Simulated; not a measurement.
**Nudged elastic band, with input and output: NaMg8O8 (charge +1) (part 1 of 3)**

The run: nudged elastic band of NaMg8O8 (defect cell, 17 atoms in the cell, total charge +1). Method and program: DFT LDA, scalar-relativistic, plane waves, PAW, PAW set soft_1, no spin polarisation.

The structure derives from an entry of the Crystallography Open Database. It belongs to a series of runs on one base structure; here: band between the two ends.

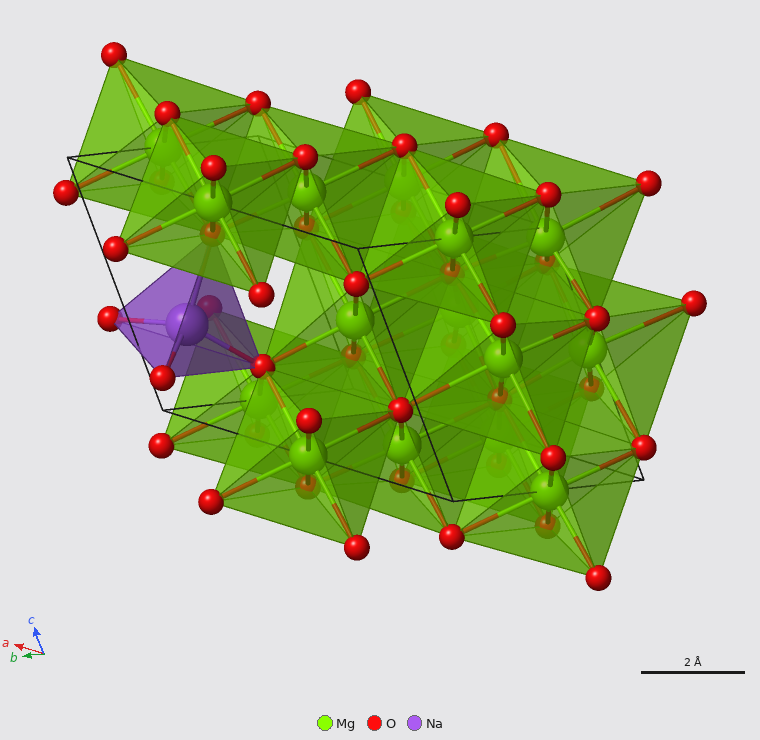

Fig. 1: The input geometry (polyhedral view of the cell of the calculation, seen at an oblique angle; polyhedra are completed across the faces of the cell).

### Input file
```yaml
crystal:
  lattice:
    - [0.0, 4.211, 4.211]
    - [4.211, 0.0, 4.211]
    - [4.211, 4.211, 0.0]
  atoms:
    - { symbol: Mg, position: [0.01477932, 0.01485058, -0.04434433] }
    - { symbol: O, position: [0.24976137, 0.24984729, 0.25070829] }
    - { symbol: Mg, position: [0.01471856, 0.01480852, 0.51394035] }
    - { symbol: O, position: [0.24977684, 0.24987042, 0.74893321] }
    - { symbol: Mg, position: [-0.00535039, 0.50214388, 0.00122423] }
    - { symbol: O, position: [0.26927136, 0.74395531, 0.24298245] }
    - { symbol: Mg, position: [0.01471599, 0.45673744, 0.5139151] }
    - { symbol: O, position: [0.24979383, 0.7515758, 0.74892418] }
    - { symbol: Mg, position: [0.5020575, -0.00526421, 0.0012266] }
    - { symbol: O, position: [0.74385275, 0.26938927, 0.24298354] }
    - { symbol: Mg, position: [0.45663077, 0.01480816, 0.51392743] }
    - { symbol: O, position: [0.75149455, 0.24987909, 0.74892847] }
    - { symbol: Mg, position: [0.50206224, 0.50214643, 0.00122151] }
    - { symbol: O, position: [0.74388555, 0.74397167, 0.24298021] }
    - { symbol: Mg, position: [0.50205562, 0.5021465, 0.49382687] }
    - { symbol: O, position: [0.74393225, 0.74402874, 0.7681977] }
    - { symbol: Na, position: [0.87527729, 0.87540262, 0.37415828] }
total_charge: 1
basis:
  ecutwfc: 420.0
kpoints:
  mp_grid: { grid: [2, 2, 2] }
hamiltonian:
  xc: lda
  pseudopotentials: { kind: paw, paw: { folder: soft_1 } }
scf:
  occupations: { method: gaussian, width: 0.05 }
  lower_state_search: "off"
neb:
  images: 7
  f_tol: 0.05
  initial_path: linear
  max_iterations: 35
  spring: { min: 2.0, max: 10.0 }
  final_atoms:
    - { symbol: Mg, position: [-0.00287358, -0.00113045, -0.00162171] }
    - { symbol: O, position: [0.24942013, 0.25118961, 0.25071392] }
    - { symbol: Mg, position: [-0.00288471, -0.00112167, 0.50590304] }
    - { symbol: O, position: [0.24942635, 0.25118115, 0.74895376] }
    - { symbol: Mg, position: [-0.00289981, 0.50638812, -0.00160163] }
    - { symbol: O, position: [0.24942567, 0.74944243, 0.25070037] }
    - { symbol: Mg, position: [0.0426236, 0.48621128, 0.48572532] }
    - { symbol: O, position: [0.22999782, 0.75706323, 0.75660033] }
    - { symbol: Mg, position: [0.50462462, -0.00113179, -0.00161191] }
    - { symbol: O, position: [0.74767805, 0.2512075, 0.25070232] }
    - { symbol: Mg, position: [0.48446749, 0.04440098, 0.48569844] }
    - { symbol: O, position: [0.75531127, 0.23176997, 0.75660528] }
    - { symbol: Mg, position: [0.48443256, 0.48619546, 0.0439264] }
    - { symbol: O, position: [0.75530636, 0.75709574, 0.23130026] }
    - { symbol: Mg, position: [0.48441394, 0.48620922, 0.48572859] }
    - { symbol: O, position: [0.75531491, 0.75708308, 0.75657943] }
    - { symbol: Na, position: [0.62397048, 0.62574347, 0.62528157] }
  order_check: true
```

Hardware: 1 thread of Arm Neoverse V1, 24 GiB of memory available, shared host.

Launch command:
```bash
dft run input.yaml --threads 1 --pin off --max-ram 3072MiB --backend cpu --events-out ev --progress --plain --runs-dir out
```

### Log
```
Warning: neb: disabling space-group detection — the band's intermediate images generally break the endpoint symmetry, so no spatial operation reduces the k-mesh or symmetrises the density, except that a semilocal band can use its path's symmetry ahead of convergence; time reversal is kept, so that k and −k are solved as one point where they differ and the mesh holds both, and exact exchange and, on two spinor components, a DFT+U term hold to it where the run has them: on two components no moment then forms, and a state that bears one, which a typed moment (crystal.atoms[].spin; refused beside efield: under a hybrid functional) reaches, can lie lower, under hf by electronvolts; crystal.symmetry.detect: false (a key that needs symmetry detection or time reversal refuses this as the deck is read) with time_reversal: false beside it drops time reversal too
Warning: [file] the record states the generating functional pbe (its physics header spells it `PBE`), which answers neither for hamiltonian.xc's functional nor for the lda family's — results may be inconsistent (PPs are generated against a specific XC)
Warning: [file] the record states the generating functional pbe (its physics header spells it `PBE`), which answers neither for hamiltonian.xc's functional nor for the lda family's — results may be inconsistent (PPs are generated against a specific XC)
Warning: [file] the record states the generating functional pbe (its physics header spells it `PBE`), which answers neither for hamiltonian.xc's functional nor for the lda family's — results may be inconsistent (PPs are generated against a specific XC)
Engine: dft, aarch64-unknown-linux-gnu
Pseudopotentials: kind: paw
Pseudopotential: Mg, paw, valence charge 10, recommended cutoff 420 eV (normal), [file]
Pseudopotential: O, paw, valence charge 6, recommended cutoff 420 eV (normal), [file]
Pseudopotential: Na, paw, valence charge 9, recommended cutoff 420 eV (normal), [file]
Functional definition: SPW92
  exchange = slater_x
  correlation = pw_c
NEB image 0
Crystal: 17 atoms, lattice volume = 149.343 Å³
Basis set: ecut = 420 eV, 2891 PW (Γ)
Bands: 85, of which v1, the nominal top of the filled ones, is band 68 counted from 1 (67 counted from 0)
Symmetry: 1 space group operations
k-points: 8
Non-local potential: Mg, projectors of the file, l = 0: 3, l = 1: 2, l = 2: 1
Non-local potential: O, projectors of the file, l = 0: 2, l = 1: 2, l = 2: 1
Non-local potential: Na, projectors of the file, l = 0: 3, l = 1: 2, l = 2: 1
PAW form: soft (Blöchl's): semilocal exchange-correlation on the pseudo side does not see the compensation charge
PAW frozen core: Mg, regenerated for the run's functional, and the local potential with it (the file was generated under x = pbe(κ = 0.804, μ = 0.2195149727645171), c = pbe(β = 0.06672455060314922))
PAW frozen core: O, regenerated for the run's functional, and the local potential with it (the file was generated under x = pbe(κ = 0.804, μ = 0.2195149727645171), c = pbe(β = 0.06672455060314922))
PAW frozen core: Na, regenerated for the run's functional, and the local potential with it (the file was generated under x = pbe(κ = 0.804, μ = 0.2195149727645171), c = pbe(β = 0.06672455060314922))
PAW one-centre angular grid: Mg, 110 points (default); XC on 64 Gauss nodes
PAW one-centre angular grid: O, 110 points (default); XC on 64 Gauss nodes
PAW one-centre angular grid: Na, 110 points (default); XC on 64 Gauss nodes
Initial density: superposition of atomic densities (chi_scale 0.1, normalization cell, long waves kept (reshape's long-wave potential 0.04 eV rms))
Initial wavefunctions: pseudopotential atomic-orbital guess
Functional: x = slater, c = lda
SCF iter   1: F=—  HF=-21153.559790 eV  |F-HF|=—  |Δ(HF+E_count)|=         —  Δρ=9.00e-2  dr2=8.00e0  ethr=3.10e-3  ⟨swp⟩=6.1  Hψ=2905  notcnv=0  defer=14
preconditioner: auto → Resta (q_TF=auto, 2.686 Å⁻¹)  ε∞=3.4  [insulator: Δε(μ)=4.482 eV  Ē_g=15.563 eV  σ=0.050 eV  W_gap=1.00  n_scr=58 (ndim 8)  ℏωp=24.3 eV  f_vac=0.000  D(μ)=0.00/eV (n_scr^D=0)  ε∞_Penn≈3.4]
SCF iter   2: F=—  HF=-21151.623184 eV  |F-HF|=—  |Δ(HF+E_count)|=    1.94e0  Δρ=4.28e-2  dr2=2.15e0  ethr=3.10e-3  ⟨swp⟩=2.9  Hψ=1327  notcnv=0  defer=81
SCF iter   3: F=—  HF=-21151.318856 eV  |F-HF|=—  |Δ(HF+E_count)|=   3.04e-1  Δρ=1.19e-2  dr2=1.64e-1  ethr=1.58e-3  ⟨swp⟩=4.0  Hψ=1208  notcnv=0  defer=81
SCF iter   4: F=—  HF=-21151.288725 eV  |F-HF|=—  |Δ(HF+E_count)|=   3.01e-2  Δρ=4.42e-3  dr2=2.35e-2  ethr=1.21e-4  ⟨swp⟩=2.4  Hψ=1020  notcnv=0  defer=81
SCF iter   5: F=—  HF=-21151.283265 eV  |F-HF|=—  |Δ(HF+E_count)|=   5.46e-3  Δρ=1.08e-3  dr2=1.57e-3  ethr=1.73e-5  ⟨swp⟩=2.0  Hψ=976  notcnv=0  defer=81
SCF iter   6: F=—  HF=-21151.283255 eV  |F-HF|=—  |Δ(HF+E_count)|=   9.26e-6  Δρ=6.48e-4  dr2=4.24e-4  ethr=1.15e-6  ⟨swp⟩=2.0  Hψ=852  notcnv=0  defer=81
SCF iter   7: F=—  HF=-21151.283151 eV  |F-HF|=—  |Δ(HF+E_count)|=   1.04e-4  Δρ=9.91e-5  dr2=1.46e-5  ethr=3.12e-7  ⟨swp⟩=2.0  Hψ=823  notcnv=0  defer=81
SCF iter   8: F=—  HF=-21151.283153 eV  |F-HF|=—  |Δ(HF+E_count)|=   2.04e-6  Δρ=2.99e-5  dr2=1.15e-6  ethr=1.08e-8  ⟨swp⟩=2.0  Hψ=835  notcnv=0  defer=81
SCF iter   9: F=-21151.283153 eV  HF=-21151.283153 eV  |F-HF|=1.51e-8  |Δ(HF+E_count)|=   3.09e-7  Δρ=6.27e-6  dr2=5.72e-8  ethr=7.35e-11  ⟨swp⟩=3.0  Hψ=2831  notcnv=0
SCF 1 converged in 9 iterations: F = -21151.283153 eV  dr2 = 5.72e-8
  greatest PAW one-centre occupation: 1.006 electrons in one spin orbital (limit 2), on the Na atom at site 16 (counted from 0), in its partial waves of l = 1
NSCF: frozen V_eff on 8 k-points
NEB image 8
SCF iter   1: F=—  HF=-21153.560429 eV  |F-HF|=—  |Δ(HF+E_count)|=         —  Δρ=9.00e-2  dr2=8.00e0  ethr=3.10e-3  ⟨swp⟩=6.1  Hψ=2906  notcnv=0  defer=14
preconditioner: auto → Resta (q_TF=auto, 2.686 Å⁻¹)  ε∞=3.4  [insulator: Δε(μ)=4.483 eV  Ē_g=15.563 eV  σ=0.050 eV  W_gap=1.00  n_scr=58 (ndim 8)  ℏωp=24.3 eV  f_vac=0.000  D(μ)=0.00/eV (n_scr^D=0)  ε∞_Penn≈3.4]
SCF iter   2: F=—  HF=-21151.623472 eV  |F-HF|=—  |Δ(HF+E_count)|=    1.94e0  Δρ=4.28e-2  dr2=2.15e0  ethr=3.10e-3  ⟨swp⟩=2.6  Hψ=1324  notcnv=0  defer=81
SCF iter   3: F=—  HF=-21151.318909 eV  |F-HF|=—  |Δ(HF+E_count)|=   3.05e-1  Δρ=1.19e-2  dr2=1.64e-1  ethr=1.58e-3  ⟨swp⟩=4.0  Hψ=1212  notcnv=0  defer=81
SCF iter   4: F=—  HF=-21151.288730 eV  |F-HF|=—  |Δ(HF+E_count)|=   3.02e-2  Δρ=4.42e-3  dr2=2.35e-2  ethr=1.21e-4  ⟨swp⟩=2.5  Hψ=998  notcnv=0  defer=81
SCF iter   5: F=—  HF=-21151.283264 eV  |F-HF|=—  |Δ(HF+E_count)|=   5.47e-3  Δρ=1.08e-3  dr2=1.57e-3  ethr=1.73e-5  ⟨swp⟩=2.0  Hψ=1001  notcnv=0  defer=81
SCF iter   6: F=—  HF=-21151.283252 eV  |F-HF|=—  |Δ(HF+E_count)|=   1.25e-5  Δρ=6.46e-4  dr2=4.21e-4  ethr=1.16e-6  ⟨swp⟩=2.0  Hψ=852  notcnv=0  defer=81
SCF iter   7: F=—  HF=-21151.283147 eV  |F-HF|=—  |Δ(HF+E_count)|=   1.05e-4  Δρ=9.97e-5  dr2=1.46e-5  ethr=3.10e-7  ⟨swp⟩=2.0  Hψ=823  notcnv=0  defer=81
SCF iter   8: F=—  HF=-21151.283153 eV  |F-HF|=—  |Δ(HF+E_count)|=   5.66e-6  Δρ=2.98e-5  dr2=1.15e-6  ethr=1.08e-8  ⟨swp⟩=2.0  Hψ=843  notcnv=0  defer=81
SCF iter   9: F=-21151.283152 eV  HF=-21151.283152 eV  |F-HF|=1.55e-8  |Δ(HF+E_count)|=   3.05e-7  Δρ=6.28e-6  dr2=5.75e-8  ethr=7.35e-11  ⟨swp⟩=3.0  Hψ=2827  notcnv=0
SCF 2 converged in 9 iterations: F = -21151.283152 eV  dr2 = 5.75e-8
NSCF: frozen V_eff on 8 k-points
NEB end point (image 0): max|allowed force component| = 2.762e-3 eV/Å (the criterion of neb.relax_end_points is 1.000e-2)
NEB end point (image 8): max|allowed force component| = 2.897e-3 eV/Å (the criterion of neb.relax_end_points is 1.000e-2)
[...]
NEB image 1
preconditioner: auto → Resta (q_TF=auto, 2.686 Å⁻¹)  ε∞=3.4  [insulator: Δε(μ)=4.392 eV  Ē_g=15.577 eV  σ=0.050 eV  W_gap=1.00  n_scr=58 (ndim 8)  ℏωp=24.3 eV  f_vac=0.000  D(μ)=0.00/eV (n_scr^D=0)  ε∞_Penn≈3.4]
  greatest PAW one-centre occupation: 1.012 electrons in one spin orbital (limit 2), on the Na atom at site 16 (counted from 0), in its partial waves of l = 1
NEB image 2
preconditioner: auto → Resta (q_TF=auto, 2.686 Å⁻¹)  ε∞=3.4  [insulator: Δε(μ)=4.217 eV  Ē_g=15.585 eV  σ=0.050 eV  W_gap=1.00  n_scr=58 (ndim 8)  ℏωp=24.3 eV  f_vac=0.000  D(μ)=0.00/eV (n_scr^D=0)  ε∞_Penn≈3.4]
  greatest PAW one-centre occupation: 1.021 electrons in one spin orbital (limit 2), on the Na atom at site 16 (counted from 0), in its partial waves of l = 1
NEB image 3
preconditioner: auto → Resta (q_TF=auto, 2.686 Å⁻¹)  ε∞=3.4  [insulator: Δε(μ)=4.052 eV  Ē_g=15.581 eV  σ=0.050 eV  W_gap=1.00  n_scr=58 (ndim 8)  ℏωp=24.3 eV  f_vac=0.000  D(μ)=0.00/eV (n_scr^D=0)  ε∞_Penn≈3.4]
  greatest PAW one-centre occupation: 1.031 electrons in one spin orbital (limit 2), on the Na atom at site 16 (counted from 0), in its partial waves of l = 1
NEB image 4
preconditioner: auto → Resta (q_TF=auto, 2.686 Å⁻¹)  ε∞=3.4  [insulator: Δε(μ)=3.984 eV  Ē_g=15.579 eV  σ=0.050 eV  W_gap=1.00  n_scr=58 (ndim 8)  ℏωp=24.3 eV  f_vac=0.000  D(μ)=0.00/eV (n_scr^D=0)  ε∞_Penn≈3.4]
  greatest PAW one-centre occupation: 1.035 electrons in one spin orbital (limit 2), on the Na atom at site 16 (counted from 0), in its partial waves of l = 1
NEB image 5
NEB image 6
NEB image 7
preconditioner: auto → Resta (q_TF=auto, 2.686 Å⁻¹)  ε∞=3.4  [insulator: Δε(μ)=4.392 eV  Ē_g=15.578 eV  σ=0.050 eV  W_gap=1.00  n_scr=58 (ndim 8)  ℏωp=24.3 eV  f_vac=0.000  D(μ)=0.00/eV (n_scr^D=0)  ε∞_Penn≈3.4]
NEB iter   1: max|band force component| = 8.495e0 eV/Å  barrier→ = 5.8444 eV  barrier← = 5.8444 eV  Δτ_max = 0.1137 Å  (85 SCF iters)
NEB image 1
Initial density: handed on by an earlier stage of this run
Initial wavefunctions: those handed on with the density
preconditioner: auto → Resta (q_TF=auto, 2.686 Å⁻¹)  ε∞=3.2  [insulator: Δε(μ)=4.449 eV  Ē_g=17.222 eV  σ=0.050 eV  W_gap=1.00  n_scr=58 (ndim 8)  ℏωp=25.4 eV  f_vac=0.000  D(μ)=0.00/eV (n_scr^D=0)  ε∞_Penn≈3.2]
  greatest PAW one-centre occupation: 1.013 electrons in one spin orbital (limit 2), on the Na atom at site 16 (counted from 0), in its partial waves of l = 1
NEB image 2
preconditioner: auto → Resta (q_TF=auto, 2.686 Å⁻¹)  ε∞=3.2  [insulator: Δε(μ)=4.103 eV  Ē_g=17.228 eV  σ=0.050 eV  W_gap=1.00  n_scr=58 (ndim 8)  ℏωp=25.4 eV  f_vac=0.000  D(μ)=0.00/eV (n_scr^D=0)  ε∞_Penn≈3.2]
  greatest PAW one-centre occupation: 1.020 electrons in one spin orbital (limit 2), on the Na atom at site 16 (counted from 0), in its partial waves of l = 1
NEB image 3
preconditioner: auto → Resta (q_TF=auto, 2.686 Å⁻¹)  ε∞=3.2  [insulator: Δε(μ)=3.785 eV  Ē_g=17.224 eV  σ=0.050 eV  W_gap=1.00  n_scr=58 (ndim 8)  ℏωp=25.4 eV  f_vac=0.000  D(μ)=0.00/eV (n_scr^D=0)  ε∞_Penn≈3.2]
  greatest PAW one-centre occupation: 1.025 electrons in one spin orbital (limit 2), on the Na atom at site 16 (counted from 0), in its partial waves of l = 1
NEB image 4
preconditioner: auto → Resta (q_TF=auto, 2.686 Å⁻¹)  ε∞=3.2  [insulator: Δε(μ)=3.656 eV  Ē_g=17.221 eV  σ=0.050 eV  W_gap=1.00  n_scr=58 (ndim 8)  ℏωp=25.4 eV  f_vac=0.000  D(μ)=0.00/eV (n_scr^D=0)  ε∞_Penn≈3.2]
  greatest PAW one-centre occupation: 1.027 electrons in one spin orbital (limit 2), on the Na atom at site 16 (counted from 0), in its partial waves of l = 1
```

The LDA path search behind this (17 atoms in its input) took 17 min of wall time on one thread of Arm Neoverse V1. The machine was shared, so the time is rough. The program was a development build.
